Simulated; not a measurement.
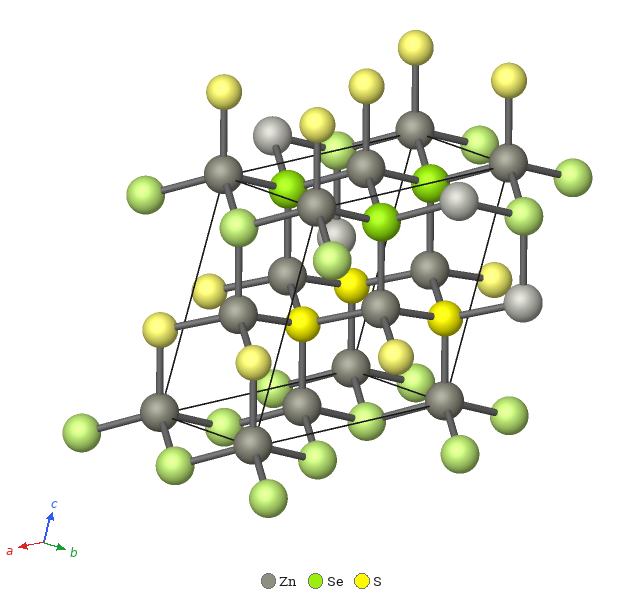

The figure gives a ball-and-stick picture of the atoms, viewed from a general direction. The wireframe shows the conventional unit cell. Atoms just outside the outline that bond to atoms inside are added, in fainter colours.

Zn$_{2}$SeS, space group Cm (No. 8), a = 6.77 Å, b = 4.06 Å, c = 6.77 Å, α = 90.00°, β = 109.45°, γ = 90.00°.

The calculation used DFT, HSE06, plane waves, PAW, with a kinetic-energy cutoff of 420 eV, k-points about 0.31 Å⁻¹ apart, no spin polarisation.

**How large a gap does the method give, if there is one?**

A semiconductor at this level, with a gap of 2.39 eV, direct.

**Which way would the volume go on relaxing?**

The computed pressure is -1.3 GPa (stretched: it would shrink). The stress isn't hydrostatic: its largest component is 3.2 GPa in size.

Origin of the cell: a structure listed in the Materials Project. The cell was then strained or its atoms displaced on purpose. An electronic-structure calculation with the program was run on it.

Time and hardware: the HSE06 single point behind this (4 atoms in its input) took 4.5 min of wall time on 4 threads of Arm Neoverse V1, with a peak memory of 3 GiB. The host was shared with other jobs. The program was a development build.
